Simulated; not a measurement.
# Fermi surface of VCl₂O (space group Immm, No. 71)

```xyz
4
Lattice="-1.7589 1.8211 6.5445 1.7589 -1.8211 6.5445 1.7589 1.8211 -6.5445" Properties=species:S:1:pos:R:3 pbc="T T T"
V     0.0000    1.8211    0.0000
Cl    0.0000    0.0000    8.2092
Cl    0.0000    0.0000    4.8799
O     0.0000    0.0000    0.0000
```

All numbers here come from DFT PBE, scalar-relativistic, plane waves, PAW; levels and slopes on a k mesh at the converged density. Collinear spin polarisation. Mesh 18×18×18, interpolated with the band slopes. Unrelaxed database geometry. The cell comes from a database of computed structures, not from a measurement.

### 1. The sheets

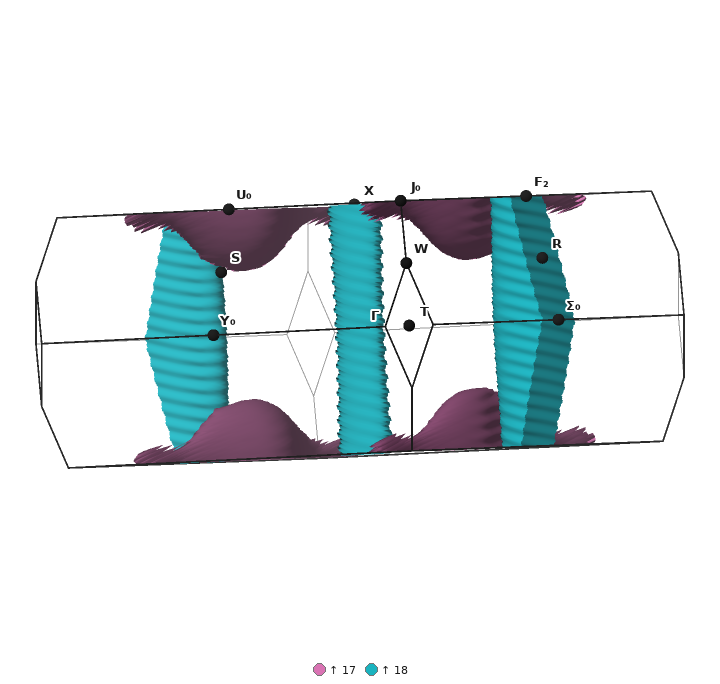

Computed Fermi surface of this crystal. Each colour is one band. The brighter face of a sheet looks towards empty states.

Summarise the topology of this Fermi surface.

Answer. Two bands cross the Fermi level.

Spin-up band 17: two hole pockets on the X–F₂ line (each 1.6 % of the zone).
Spin-up band 18: two open electron tubes parallel to Γ–X.
A pocket cut by a face of the zone is counted once with the part on the opposite face.
The shape of the surface of spin-up band 17 changes its kind within 0.06 eV of this level, so small parts may appear, vanish, join or separate.

### 2. Cuts and bands

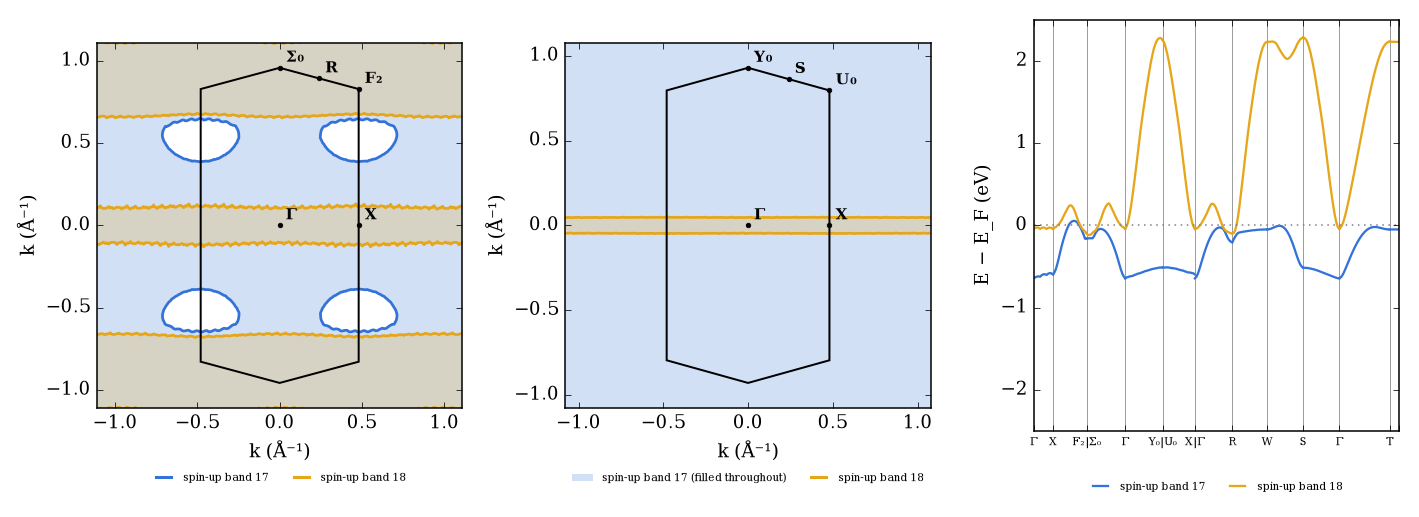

This crystal: cuts through the Fermi surface in the plane through Γ, X and R and the plane through Γ, X and S, filled states shaded, and the bands that cross the Fermi level.

For each band, read its level at the labelled points (eV from the Fermi level).

Answer.
```csv
band,Γ,X,S,R,T
spin-up band 17,−0.64,−0.60,−0.52,−0.21,−0.05
spin-up band 18,−0.04,−0.04,+2.29,−0.10,+2.23
```

Negative values are filled states.

### 3. Weight on the atoms

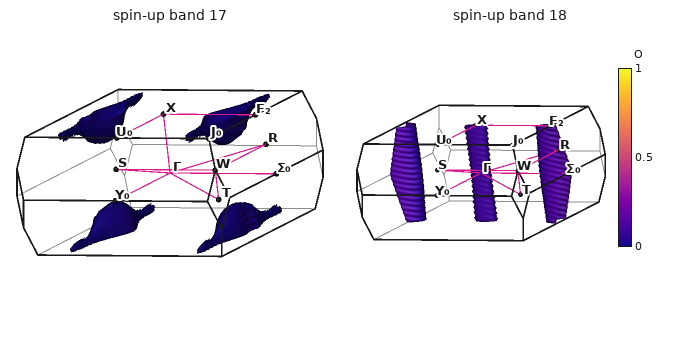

Fermi surface of this crystal, coloured by the weight of the states on O (Voronoi cells).

How much O character do the sheets have, and what else?

Answer. Spin-up band 17: V (84 %) and Cl (15 %); O holds 1 %. Spin-up band 18: V (83 %) and O (10 %).

### 4. Speeds

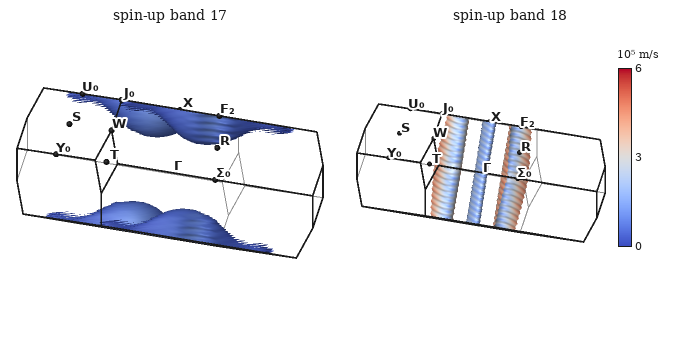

Fermi surface of this crystal, coloured by the Fermi speed.

Give the range and mean of the Fermi speed for each band.

Answer. Spin-up band 17: 0.13 to 1.3 × 10⁵ m/s over most of the sheet, 0.40 × 10⁵ m/s on average over states. Spin-up band 18: 1.2 to 4.1 × 10⁵ m/s over most of the sheet, 2.7 × 10⁵ m/s on average over states.

Which of these bands adds most to the density of states at the Fermi level?

Answer. Spin-up band 17, with 3.7 of 4.1 states/eV per cell.

No Hubbard term was used, so a compound that is really a magnetic or Mott insulator can come out metallic. The run ends with a net moment of 1.0 μB a cell, the order reached from its starting moments, not necessarily the lowest. The mesh is coarse (steps of 0.14 Å⁻¹). Necks and pockets thinner than about two mesh steps aren't resolved, so separate pockets may in truth be joined.

The run (self-consistency and the dense mesh) took 5.7 min on 1 thread of Intel(R) Xeon(R) Platinum 8259CL CPU @ 2.50GHz (Skylake/Cascade Lake) (shared host), peak memory 1.8 GiB.
